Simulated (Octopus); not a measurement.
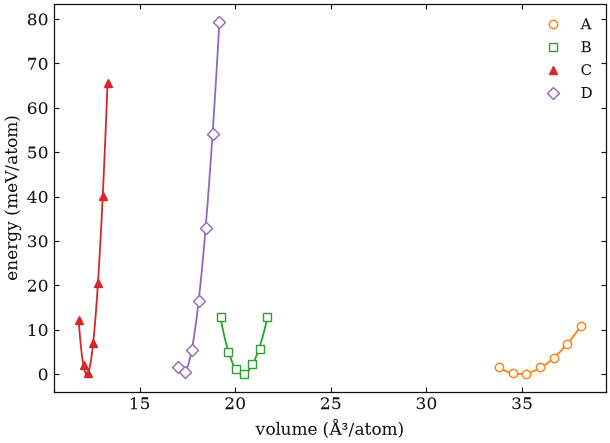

The plot gives the computed energy against volume, with one curve for each compound, for AgCl, HfC, KBr and ZrS (all in space group Fm-3m (No. 225)). The labels are replaced by letters.

How it was computed, with Octopus 16.4: DFT on a real-space grid with pseudopotentials, no spin polarisation; energies at scaled volumes of the given cell, shape and fractions fixed, counted from the fit's minimum, third-order Birch-Murnaghan fit. Level: PBEsol.

```tsv
setting	value
occupations	Fermi–Dirac
smearing width	0.05 eV
potentials	pseudodojo_pbesol
```

Q: Which letter stands for which compound?

A: A: KBr; B: AgCl; C: HfC; D: ZrS.

Cost: 32 timed runs behind this (PBEsol equation of state; inputs of 2 atoms) took 3.1 to 37 min of wall time each (median 4.3 min), on one thread of Arm Neoverse V1 or Arm Neoverse V2. The hosts were shared with other jobs.
